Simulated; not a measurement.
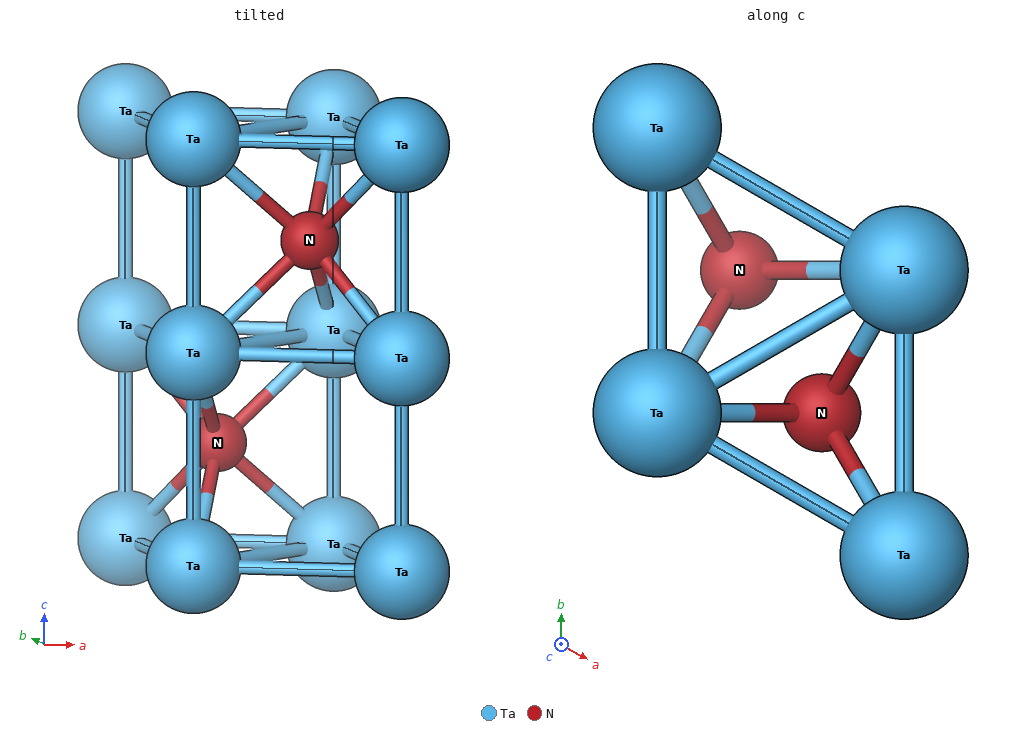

A ball-and-stick rendering, viewed slightly off an axis and along the c axis. The parallelepiped is the conventional unit cell. Cell: a = 2.92 Å, b = 2.92 Å, c = 5.91 Å, α = 90.00°, β = 90.00°, γ = 120.00°.

The structure was taken from a structure as deposited in the Crystallography Open Database. Earlier steps of the study may have refined or changed the cell and positions. A calculation with the program used it as input.

Q: Summary of the structure:

A: The formula is TaN. It is primitive hexagonal, space group P6_3/mmc (No. 194). This arrangement goes by the name nickel arsenide (NiAs) type. Cell content 2 Ta, 2 N; Z = 2. Ta is linked to eight Ta and six N (about 2.9 Å to Ta, 2.2 Å to N). About every N there are six Ta in a trigonal prismatic arrangement at about 2.2 Å. The bonds build a three-dimensional framework.

All computed values are from DFT PBE, scalar-relativistic, plane waves, PAW. Settings: plane-wave cutoff 420 eV, k-points on an 18×18×8 grid, Gaussian smearing of 0.1 eV, no spin polarisation.

Q: What is the band gap, if any?

A: No gap: in this calculation bands cross the Fermi level.

Q: What are the atomic charges by Bader's partition?

A: Ta +1.65 e; N -1.65 e.

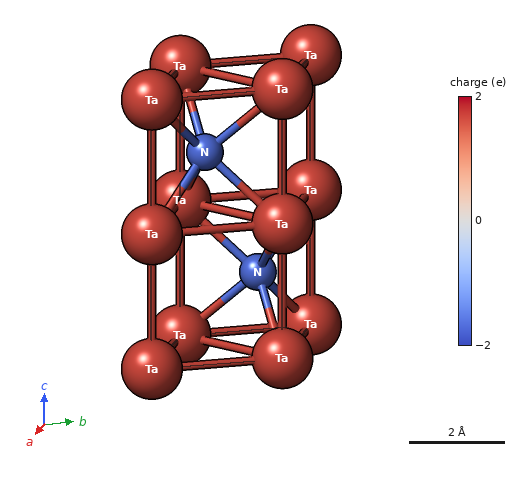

The atoms coloured by those charges. The run's cell of 4 atoms is drawn.

Q: Is this an equilibrium geometry for the method given?

A: Yes. All forces vanish to within 0.01 eV/Å. The pressure is 0.0 GPa, close to zero.

The PBE single point behind this (4 atoms in its input) needed 69 s (wall time) on one thread of Arm Neoverse V1. Command: `dft run input.yaml --threads 1 --pin off --max-ram 2560MiB --backend cpu --events-out ev --progress --plain --runs-dir out`. The host was shared, so the time is rough. The program was a development build.
